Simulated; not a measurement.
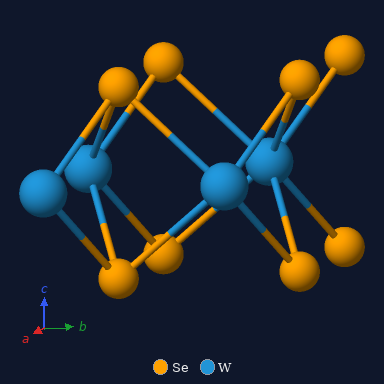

System: WSe₂ (a slab or sheet, periodic in two directions). The picture shows the slab (repeated in the plane, vacuum cut away).

The given structure:
```xyz
3
Lattice="3.2855 0.0000 0.0000 -1.6428 2.8453 0.0000 0.0000 0.0000 32.7375" Properties=species:S:1:pos:R:3 pbc="T T T"
Se    0.0000    1.8969   14.6841
W     1.6427    0.9484   16.3687
Se    0.0000    1.8969   18.0534
```

Computed with an electronic-structure code: a free-standing sheet under strain in its plane, atoms relaxed at each strain, energy counts from the given unstrained cell, the sheet is isolated along c, plane waves with PAW datasets, Γ-centred k mesh. Level: PBE with D3(BJ), no spin polarisation.

- wave cutoff: 420 eV
- k mesh: 12×12×1
- occupations: Gaussian
- smearing width: 0.02 eV
- boundary: isolated
- strain kind: biaxial

Describe the result: the energy change against strain. The strain takes the values −4, −2, 0, 2, 4, 7 %.

The energy rises on both sides of the starting structure, which is therefore the lowest of these points. The energy change is 152 meV/cell at strain −4 % and 370 meV/cell at 7 %; the lowest computed point is at strain 0 % (0 meV/cell), and no other minimum shows among the points.

```tsv
strain (%)	energy change (meV/cell)
-4	152
-2	36
0	0
2	33
4	128
7	370
```

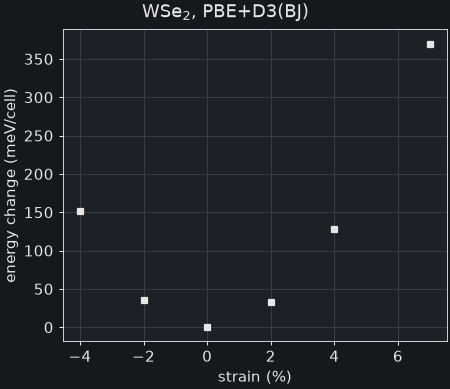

Limits of the calculation: a crossing between the sampled k points may be missed; xc potential rough in thin density.

Wall times with 3 atoms in the input: PBE+D3(BJ) cell relaxation, 23 s; PBE+D3(BJ) relaxation (5 runs), 19 to 30 s each. They ran on 2 threads of Intel Xeon 6975P-C (Granite Rapids). Launch command: `dft run input.yaml --threads 2 --pin off --max-ram 5120MiB --backend cpu --events-out ev --progress --plain --runs-dir out`. This isn't a like-for-like benchmark. The hosts were shared with other jobs. The program was a development build.
